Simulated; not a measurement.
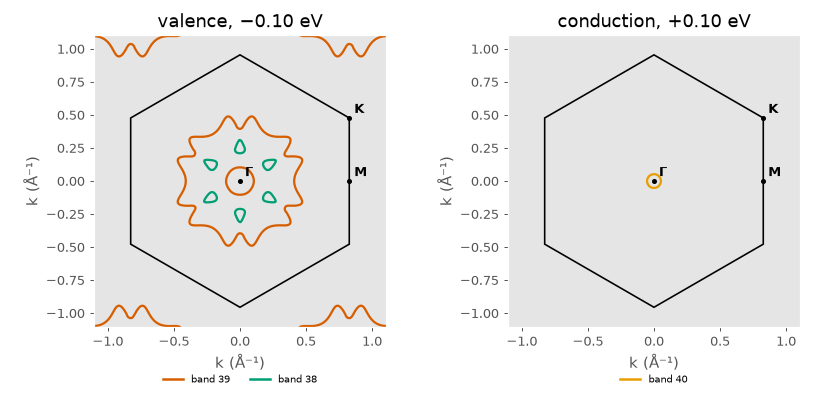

A single layer of Bi2Te3 (space group of the slab cell P-3m1): constant-energy contours at both band edges (energies from each edge).

Computed with DFT PBE, scalar-relativistic, plane waves, PAW; levels and slopes on a dense k mesh at the converged density. No spin polarisation. Mesh 54×54×1, interpolated with the band slopes. The geometry was not relaxed.

Masses come from a second pass at points close to the extrema; at the energies drawn a band may no longer be parabolic.

Is the gap direct or indirect, and how large does the calculation make it?

Answer. The gap is indirect, 1.01 eV at this level of theory, which underestimates gaps and can reorder valleys that lie close. Another valley lies within 0.05 eV of an edge.

Give the valleys and their effective masses.

Answer. Valence band (extrema up to 0.10 eV from the edge): twelve equivalent maxima away from the named points and lines, principal masses 0.34 and 2.89 mₑ; six equivalent maxima on the K–Γ line, 0.02 eV below the edge, principal masses 0.28 and 4.17 mₑ. Band 39 forms the valence edge; band 38 begins 0.06 eV lower (on the K–Γ line).
Conduction band (extrema up to 0.10 eV from the edge): one minimum at Γ, mass 0.094 mₑ in all directions. Band 40 forms the conduction edge.

Spin-orbit coupling, left out here, can change the gap, its kind, the place of the band edges and the masses, since the compound holds Bi and Te.

Cost: the run behind this (5 atoms in its input) needed 83 s (wall time) on 2 threads of Intel Xeon Platinum 8488C (Sapphire Rapids), with a peak memory of 2 GiB. The command was `dft run input.yaml --threads 2 --pin off --max-ram 5120MiB --backend cpu --events-out ev --progress --plain --runs-dir out`. The host was shared, so the time is rough. The program was a development build.
